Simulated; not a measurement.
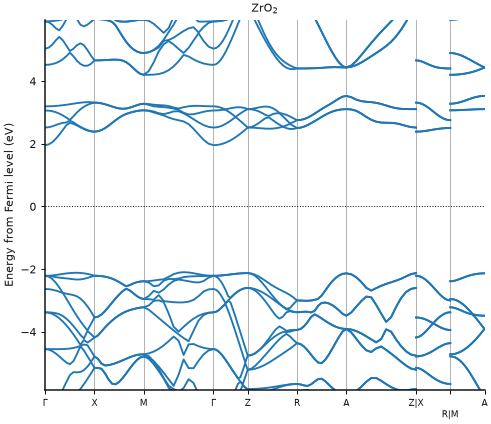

Band structure. Energies are counted from the Fermi level.

> Which Bravais lattice do the labels of the path belong to?

A primitive tetragonal lattice: the path Γ–X–M–Γ–Z–R–A–Z|X–R|M–A runs through the special points of its Brillouin zone.

The material is ZrO2, space group P4_2/nmc, 6 atoms in the cell; a = 3.596 Å, c = 5.177 Å (tetragonal axes).

RPBE, built-in PAW, no spin polarisation, no spin-orbit coupling, 7×7×5 k mesh, 420 eV cutoff.

> What does the band structure say about the gap?

An insulator. The gap along this path is 4.05 eV and indirect, from the valence-band top between M and Γ to the conduction-band bottom at Γ; the smallest direct gap is 4.17 eV, at Γ. At Z the top valence band lies only 0.03 eV lower.

> What are the direct gaps at Z, A and Γ?

The direct gaps are 4.64 eV at Z, 5.24 eV at A and 4.17 eV at Γ.

> How much do the top valence band and the lowest conduction band disperse along the path?

The top valence band spans 0.9 eV and the lowest conduction band 1.1 eV.

The PAW data sets were made with another functional. LDA, GGA and most meta-GGA functionals understate gaps. The cell is at 10 GPa in this functional. The usual form of ZrO2 is monoclinic.

Cost: the RPBE band structure behind this (6 atoms in its input) took 3 s (wall time) on 2 threads of Intel Xeon 6975P-C (Granite Rapids), with a peak memory of 0.49 GiB. Launch command: `dft run input.yaml --threads 2 --pin off --max-ram 5632MiB --backend cpu --events-out ev --progress --plain --runs-dir out`. The host was shared, and the program was a development build.
